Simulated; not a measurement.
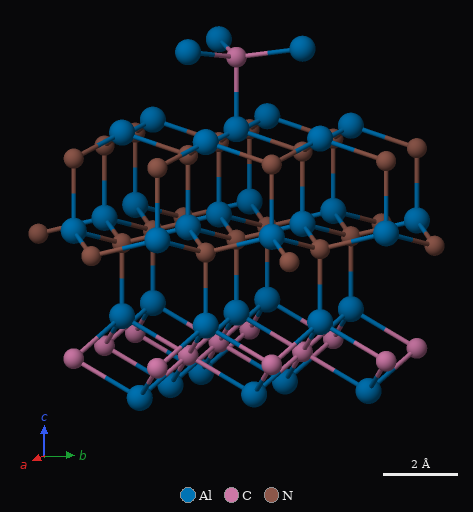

This is the input geometry for a relaxation of solid Al₈C₃N₄ (set up in R-3m). The picture is a ball-and-stick view of the atoms within 5.8 Å of the atom that moves most (axes of the conventional cell (3 times the calculation's cell) (origin shifted)), seen slightly off an axis. Lengths and directions refer to the drawn axes.

Method: DFT, PBE, plane-wave PAW, default files, scalar-relativistic, frozen cores.

Input file:
```yaml
crystal:
  lattice:
    - [1.6055005258, 0.9269361607, 18.35666]
    - [-1.6055005258, 0.9269361607, 18.35666]
    - [0.0, -1.8538723215, 18.35666]
  atoms:
    - { symbol: Al, position: [0.1502, 0.1502, 0.1502] }
    - { symbol: Al, position: [0.8498, 0.8498, 0.8498] }
    - { symbol: Al, position: [0.776, 0.776, 0.776] }
    - { symbol: Al, position: [0.224, 0.224, 0.224] }
    - { symbol: Al, position: [0.6851, 0.6851, 0.6851] }
    - { symbol: Al, position: [0.3149, 0.3149, 0.3149] }
    - { symbol: Al, position: [0.0634, 0.0634, 0.0634] }
    - { symbol: Al, position: [0.9366, 0.9366, 0.9366] }
    - { symbol: C, position: [0.8117, 0.8117, 0.8117] }
    - { symbol: C, position: [0.1883, 0.1883, 0.1883] }
    - { symbol: C, position: [0.0, 0.0, 0.0] }
    - { symbol: "N", position: [0.0992, 0.0992, 0.0992] }
    - { symbol: "N", position: [0.9008, 0.9008, 0.9008] }
    - { symbol: "N", position: [0.7212, 0.7212, 0.7212] }
    - { symbol: "N", position: [0.2788, 0.2788, 0.2788] }
kpoints:
  mp_grid: { grid: [12, 12, 12] }
scf:
  occupations: { method: fermi_dirac, width: 0.05 }
hamiltonian:
  xc: pbe
  pseudopotentials: { kind: paw, frozen_core: stored }
output:
  forces: true
  stress: true
  populations: true
  efg: { quadrupole_moments_barn: { Al: 0.1466, "N": 0.02044 } }
  write_density: true
  write_potential: true
  elf: true
  volumetric_format: npy
relax:
  f_tol: 0.02
  max_steps: 60
```

Command:
```bash
dft run input.yaml --threads 1 --pin off --max-ram 3072MiB --backend cpu --events-out ev --progress --plain --runs-dir out
```

### Where does the relaxation end?

The largest moves, 0.20 Å, are those of N14 and N15. N14 goes along −c. Largest moves by element: N 0.20 Å, C 0.09 Å, Al 0.07 Å. The lattice vectors keep their values. Near-neighbour distances that change, for instance: Al5–N14 1.988 → 1.835 Å, Al7–N12 1.972 → 1.837 Å, Al7–N14 1.917 → 1.963 Å, Al3–N12 1.936 → 1.970 Å. Among the angles between lasting bonds that change: N12–Al7–N14 104.8° → 109.2°, Al5–N14–Al7 104.8° → 109.2°, N14–Al7–N14 113.7° → 109.7°. The space group stays R-3m (No. 166). The energy falls by 56.6 meV per atom in 6 geometry steps. Largest force component: 2.4 eV/Å at the start, 0.0043 eV/Å at the end.

History of the run:

```tsv
step	E − E(0), meV/atom	largest force component, eV/Å
0	0.00	2.3563
1	-38.88	1.5333
2	-50.03	1.2403
3	-55.81	0.4705
4	-56.60	0.0683
5	-56.62	0.0201
6	-56.63	0.0043
```

The end point in the same view:

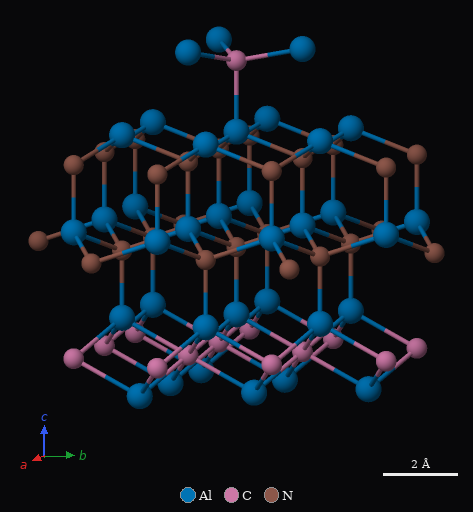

Run time: the run behind this (15 atoms in its input) took 5.6 min of wall time on one thread of Intel Xeon Platinum 8488C (Sapphire Rapids), with a peak memory of 1.3 GiB. The host was shared, so the time is rough. The program was a development build.
